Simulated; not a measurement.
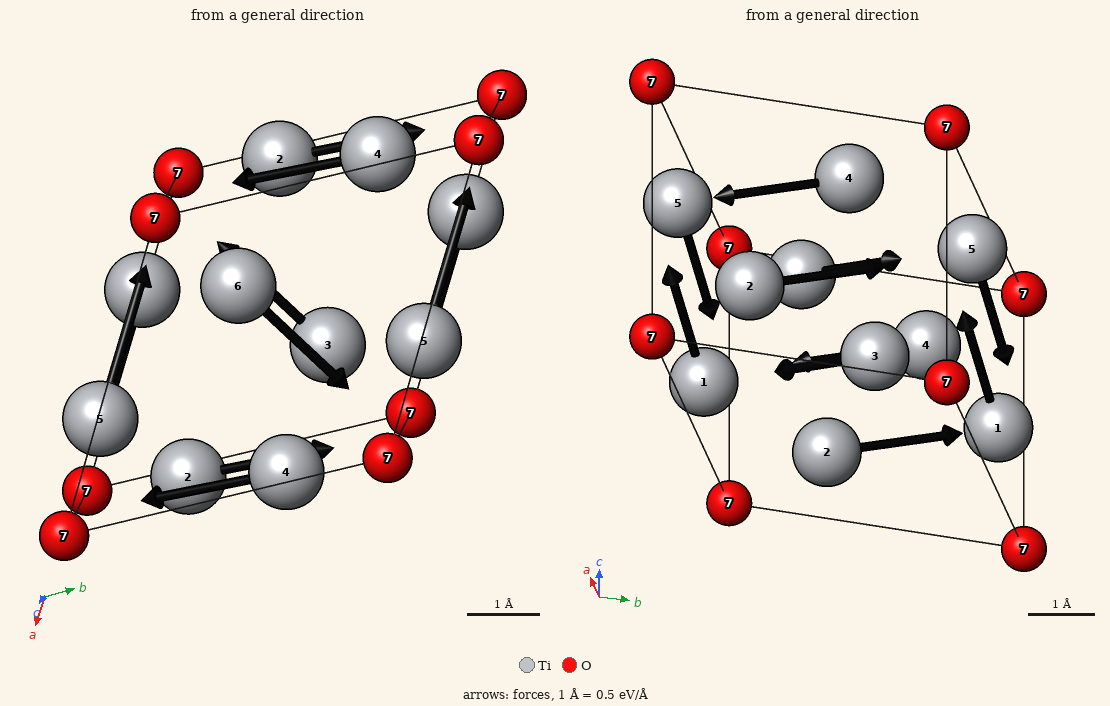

Figure: spheres-only view from two general directions. The simulation cell is drawn as a box. The arrows are the computed forces on the atoms.

System: Ti₆O. Results below were computed with an electronic-structure code, DFT PBEsol, scalar-relativistic, plane waves, PAW; the settings were a plane-wave cutoff of 420 eV, k-grid 12×12×8, Gaussian smearing of 0.15 eV, no spin polarisation.

Do the forces show a relaxed structure?

Answer. No. The atoms still feel forces of up to about 0.89 eV/Å, far above a usual threshold of 0.01 to 0.03 eV/Å.

The model was built from a structure as deposited in the Crystallography Open Database. The cell was then strained or its atoms displaced on purpose. The program was used for an electronic-structure calculation on it.

Run time: the PBEsol single point behind this (7 atoms in its input) took 53 s (wall time) on 2 threads of Intel Xeon at 2.5 GHz (Skylake/Cascade Lake), with a peak memory of 0.67 GiB. The host was shared with other jobs. The program was a development build.
